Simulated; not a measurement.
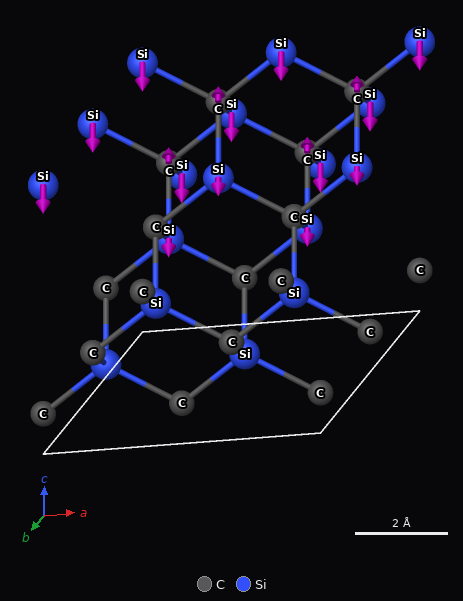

A constrained relaxation of a slab of composition SiC (cut from the F-43m phase). The starting structure is drawn; purple arrows show the displacements, 10 times their true length.

Style: ball-and-stick. Shown: the cell of the calculation, outlined in the plane, without the vacuum, from a free direction.

Case: clean slab, lower planes held. The slab is the (1 1 1) face of SiC. 12 atoms are held fixed.

Computed with an electronic-structure code, DFT PBE+D3(BJ), scalar-relativistic, plane waves, PAW. Settings: plane-wave cutoff 420 eV; k-point mesh 3 × 3 × 1; occupations gaussian; smearing width 0.05 eV; no spin polarisation; dipole correction; atoms relaxed in a fixed cell; force threshold 0.03 eV/Å; at most 70 steps.

> Atoms of which element are displaced furthest, and by how much?

Silicon: up to 0.071 Å, against 0.039 Å for carbon.

> What happened in the run?

The energy falls by 0.265 eV per cell of the calculation in 3 accepted moves (4 points after the start). Largest force component left free by the constraints: 1.2 eV/Å at the start, 0.027 eV/Å at the end. 1 step only repeated the SCF at the same geometry. The largest moves, 0.071 Å, are those of Si atoms. By element the largest moves are Si 0.071 Å, C 0.039 Å. The lattice vectors keep their values. Some distances before and after: C–Si 1.883 → 1.967 Å, C–Si 1.883 → 1.849 Å. Bond angles that change, for instance: Si–C–Si 109.5° → 106.3°, C–Si–C 109.5° → 112.5°, Si–C–Si 109.5° → 112.5°.

Time and hardware: a run of the PBE+D3(BJ) relaxation behind this (24 atoms in its input) took 28 s on 2 threads of Intel Xeon 6975P-C (Granite Rapids), with a peak memory of 1 GiB. The command was `dft run input.yaml --threads 2 --pin off --max-ram 6144MiB --backend cpu --events-out ev --progress --plain --runs-dir out`. The host was shared, so the time is rough. The program was a development build.
